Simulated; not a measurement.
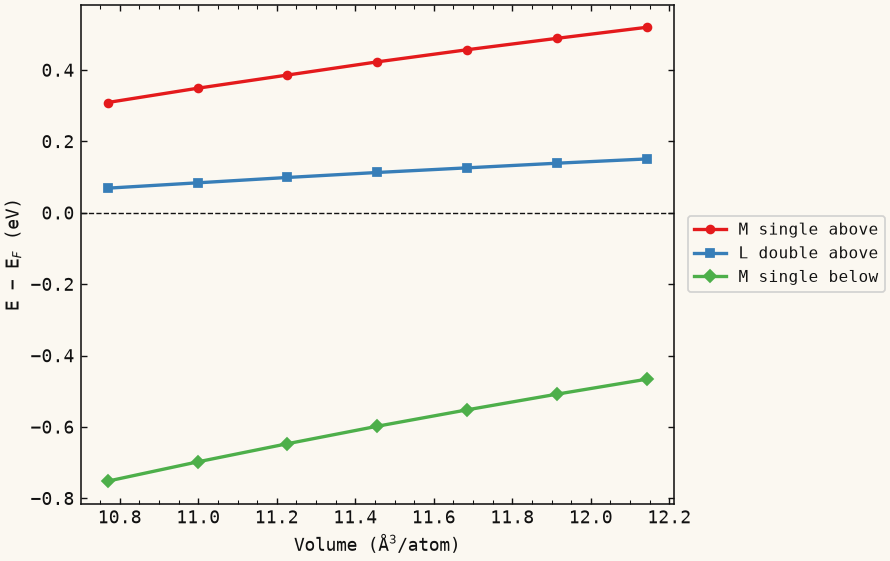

Levels at named k points against volume, from the Fermi level of each run. Each is named by its point, its degeneracy (spin aside) and its side of the Fermi level at the middle volume, where it is the nearest level on that side.

System: Cu, space group P6_3/mmc (No. 194), 4 atoms in the cell. The cell is scaled at fixed shape and fractional positions; at the middle volume, a = 2.531 Å, c = 8.262 Å (hexagonal axes). Method: LDA, built-in PAW, no spin polarisation, no spin-orbit coupling, 12×12×4 k mesh, 420 eV cutoff, Fermi-Dirac smearing of 0.05 eV.

How does each level move against the Fermi level from 10.77 Å³/atom to 12.14 Å³/atom?

Answer. M single above goes from +0.31 to +0.52 eV, L double above goes from +0.07 to +0.15 eV and M single below goes from −0.75 to −0.47 eV.

```
       volume  M single above (eV)  L double above (eV)  M single below (eV)
10.77 Å³/atom                 0.31                 0.07                −0.75
11.00 Å³/atom                 0.35                 0.08                −0.70
11.23 Å³/atom                 0.39                 0.10                −0.65
11.46 Å³/atom                 0.42                 0.11                −0.60
11.69 Å³/atom                 0.46                 0.13                −0.55
11.91 Å³/atom                 0.49                 0.14                −0.51
12.14 Å³/atom                 0.52                 0.15                −0.47
```

The PAW data sets were made with another functional. This isn't the form of Cu at room conditions, which is fcc. The k mesh is thin for a metal, so its Fermi level is uncertain. The Fermi level is that of this mesh and smearing. The pressure runs from 2 to −16 GPa along the series.

Time and hardware: 7 timed runs behind this (LDA single point; inputs of 4 atoms) took 3.4 to 5.2 s of wall time each (median 3.8 s), on 2 threads of Arm Neoverse V1. Launch command: `dft run input.yaml --threads 2 --pin off --max-ram 5632MiB --backend cpu --events-out ev --progress --plain --runs-dir out`. The hosts were shared with other jobs. The program was a development build.
